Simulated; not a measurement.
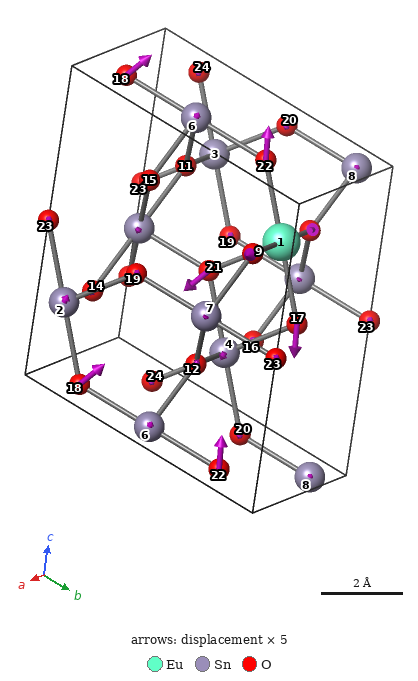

This is a relaxation of a defect cell of composition EuSn7O16. The starting structure is drawn; purple arrows show the displacements, magnified 5 times.

Style: ball-and-stick. Shown: the cell of the calculation (origin shifted), slightly off an axis.

Theory: DFT PBE+U, scalar-relativistic, plane waves, PAW. (plane-wave cutoff 420 eV; k-point mesh 3 × 3 × 3; occupations gaussian; smearing width 0.02 eV; U Eu 6.0 eV; collinear spin; atoms relaxed in a fixed cell; force threshold 0.03 eV/Å; at most 40 steps)

What did the optimiser do to the structure, and how much energy did it gain?

Answer. The largest moves, 0.18 Å, are those of O atoms. Largest moves by element: O 0.18 Å, Sn 0.05 Å. Eu stays in place. The lattice vectors keep their values. Near-neighbour distances that change, for instance: Eu–O 2.089 → 2.258 Å, Eu–O 2.093 → 2.183 Å, O–Sn 2.093 → 2.029 Å, Eu–Sn 3.238 → 3.283 Å. Among the angles between lasting bonds that change: O–Sn–O 180.0° → 172.6°, Sn–O–Sn 129.2° → 136.4°, O–Sn–O 78.4° → 85.5°. The energy falls by 1.359 eV per cell of the calculation in 4 geometry steps. The largest force component goes from 2.4 to 0.0054 eV/Å. The run took 45 s on 8 threads of Arm Neoverse V2, with other jobs on the host, peak memory 1.8 GiB.

Limits of the set-up: the periodic images lie only 6.8 Å apart, so the values are limited by the cell's size.
